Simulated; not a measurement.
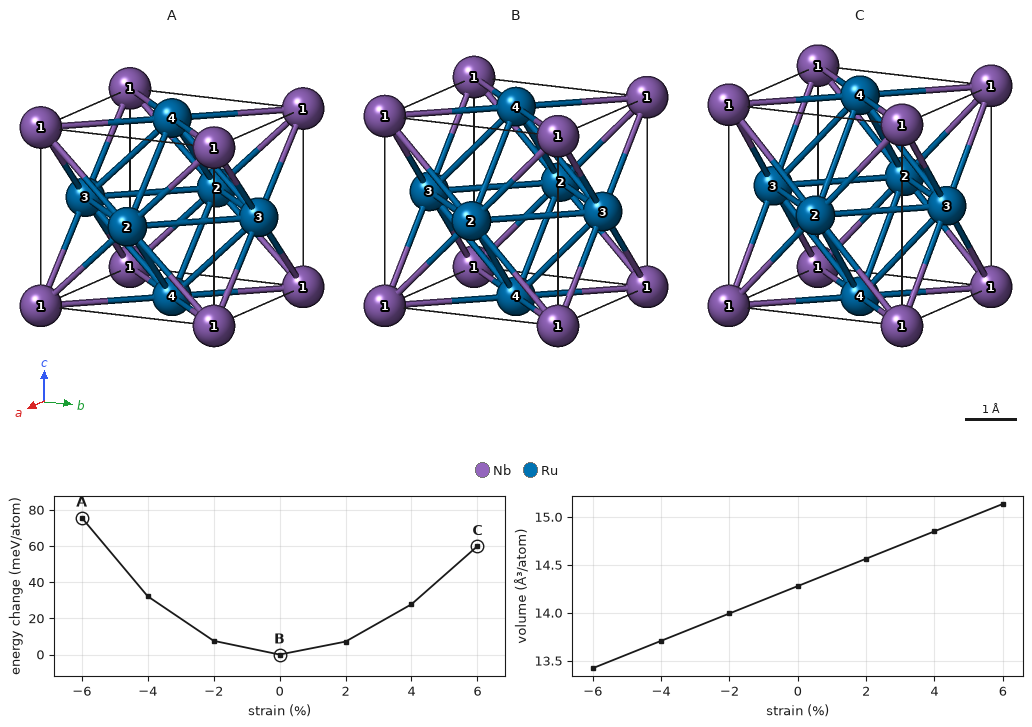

Members of a series of calculations on a crystal of NbRu3 (set up in Pm-3m), marked on the first curve. A ball-and-stick model of the cell of the calculation, seen slightly off an axis.

All numbers below come from DFT PBEsol, scalar-relativistic, plane waves, PAW. (plane-wave cutoff 420 eV; k-point mesh 14 × 14 × 14; occupations gaussian; smearing width 0.1 eV; no spin polarisation)

### Which kind of strain is it, and how does the structure respond?

Strain along c alone, the other axes held, atoms relaxed. A (strain −6.0 %): energy change 75.7 meV/atom, volume 13.42 Å³ per atom. B (strain 0.0 %): energy change 0.0 meV/atom, volume 14.28 Å³ per atom. C (strain 6.0 %): energy change 60.0 meV/atom, volume 15.14 Å³ per atom. The rest compares A with C. Cell: a = b unchanged at 3.851 Å, c 3.620 → 4.082 Å (+12.8 %). Volume +12.8 %. Some distances before and after: Ru–Ru 2.643 → 2.806 Å, Nb–Ru 2.643 → 2.806 Å.

Run times: 7 of the runs behind this (PBEsol single point; inputs of 4 atoms) took 12 to 38 s of wall time each (median 27 s), on one thread of Arm Neoverse V1. The hosts were shared with other jobs. The program was a development build.
